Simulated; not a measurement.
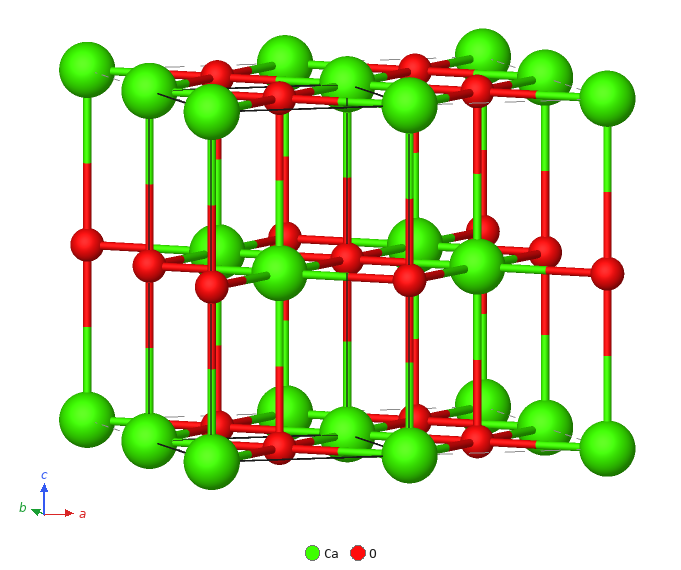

Ball-and-stick representation of a periodic structure, projected slightly off an axis. A block of 2×2×1 cells is shown, with one conventional unit cell in solid outline. Cell: a = 3.259 Å, b = 3.259 Å, c = 5.531 Å, α = 90.00°, β = 90.00°, γ = 90.00°.

- It has the composition CaO.
- It is body-centred tetragonal, space group I4/mmm (No. 139).
- There are 4 atoms in the cell: 2 Ca, 2 O.
- Each Ca has six O in a distorted octahedral arrangement at about 2.3 to 2.8 Å. O is coordinated by six Ca in a distorted octahedral arrangement at about 2.3 to 2.8 Å.
- The bonds build a three-dimensional framework.

The model was built from a measured structure from the Crystallography Open Database. The cell was then strained or its atoms displaced on purpose. The program was used for an electronic-structure calculation on it.

Timing: the r2SCAN single point behind this (2 atoms in its input) needed 7.1 s on one thread of Arm Neoverse V1, with a peak memory of 0.38 GiB. The host was shared, and the program was a development build.
